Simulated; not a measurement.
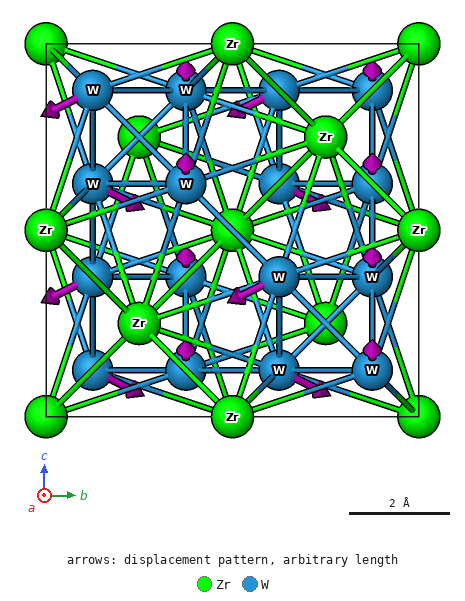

The lowest optical mode of a crystal of ZrW2 at 0.98 times its rest volume, space group Fd-3m (No. 227), at the zone centre. Displacements are drawn as purple arrows; their common scale and sign are arbitrary. The picture is a ball-and-stick view of the conventional cell (4 times the calculation's cell), seen along the a axis. Lengths and directions refer to the drawn axes.

Computed with DFT PBEsol, scalar-relativistic, plane waves, PAW.

Input
```yaml
crystal:
  lattice:
    - [0.0, 3.7645251107, 3.7645251107]
    - [3.7645251107, 0.0, 3.7645251107]
    - [3.7645251107, 3.7645251107, 0.0]
  atoms:
    - { symbol: Zr, position: [0.5, 0.5, 0.5] }
    - { symbol: Zr, position: [0.75, 0.75, 0.75] }
    - { symbol: W, position: [0.125, 0.125, 0.125] }
    - { symbol: W, position: [0.625, 0.125, 0.125] }
    - { symbol: W, position: [0.125, 0.125, 0.625] }
    - { symbol: W, position: [0.125, 0.625, 0.125] }
basis:
  ecutwfc: 420
kpoints:
  mp_grid: { grid: [8, 8, 8] }
hamiltonian:
  xc: pbesol
scf:
  occupations: { method: fermi_dirac, width: 0.15 }
output:
  eigenvalues: true
phonons:
  method: dfpt
  eigenvectors: true
```

The frequencies depend somewhat on the k-mesh and the smearing.

Question: Is this crystal at a minimum with respect to the drawn distortion?

Answer: Yes: this softest mode has a real frequency, and so have all others here. That speaks for this wave vector alone: the rest of the zone isn't judged here. This is the T₂u mode (triply degenerate; one member of the set is drawn) at 16.6 meV, the lowest optical level, silent by symmetry (neither infrared- nor Raman-active). The Zr atoms stay at rest; atoms of one kind move against one another, with no net shift of their sublattice.

Time and hardware: the PBEsol phonon run behind this took 1.8 min of wall time on 2 threads (processor not recorded). The program was a development build.
